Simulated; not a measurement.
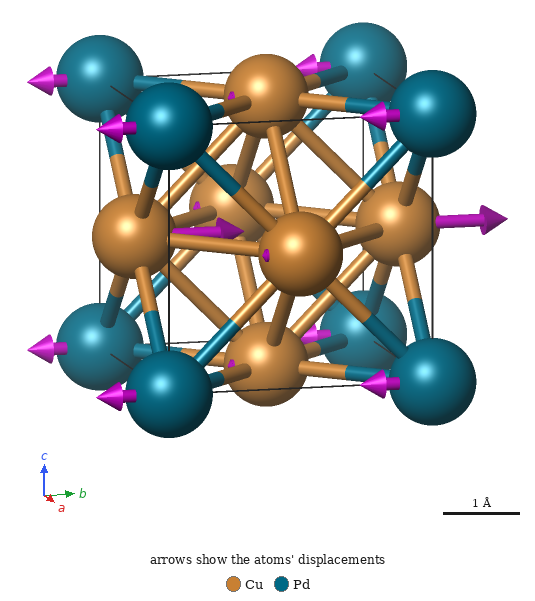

The lowest optical mode of a crystal of Cu3Pd, space group Pm-3m (No. 221), at the zone centre. The purple arrows give the relative displacements of the atoms. The picture is a ball-and-stick view of the cell of the calculation, seen slightly off an axis.

These are results of DFT LDA, scalar-relativistic, plane waves, PAW, not measurements.

Input
```yaml
crystal:
  lattice:
    - [3.6127376674, 0.0, 0.0]
    - [0.0, 3.6127376674, 0.0]
    - [0.0, 0.0, 3.6127376674]
  atoms:
    - { symbol: Cu, position: [0.0, 0.5, 0.5] }
    - { symbol: Cu, position: [0.5, 0.0, 0.5] }
    - { symbol: Cu, position: [0.5, 0.5, 0.0] }
    - { symbol: Pd, position: [0.0, 0.0, 0.0] }
basis:
  ecutwfc: 420
kpoints:
  mp_grid: { grid: [12, 12, 12] }
hamiltonian:
  xc: lda
scf:
  occupations: { method: fermi_dirac, width: 0.15 }
output:
  eigenvalues: true
phonons:
  method: dfpt
  eigenvectors: true
```

Command:
```bash
dft run input.yaml --threads 1 --pin off --max-ram 3072MiB --backend cpu --events-out ev --progress --plain --runs-dir out
```

The frequencies depend somewhat on the k-mesh and the smearing.

Is this crystal at a minimum with respect to the drawn distortion?

Yes: this softest mode has a real frequency, and so have all others here. That speaks for this wave vector alone: the rest of the zone isn't judged here. This is the T₁u mode (triply degenerate; one member of the set is drawn) at 155 cm⁻¹, the lowest optical level, infrared-active by symmetry. All motion is along b; the kinetic energy is shared as Cu 70 %, Pd 30 %. In this calculation the crystal has no gap, so free carriers would screen its infrared response.

Run time: a run of the LDA phonon calculation behind this took 5.1 min (wall time) on one thread of Arm Neoverse V2, with a peak memory of 2.1 GiB. The host was shared, and the program was a development build.
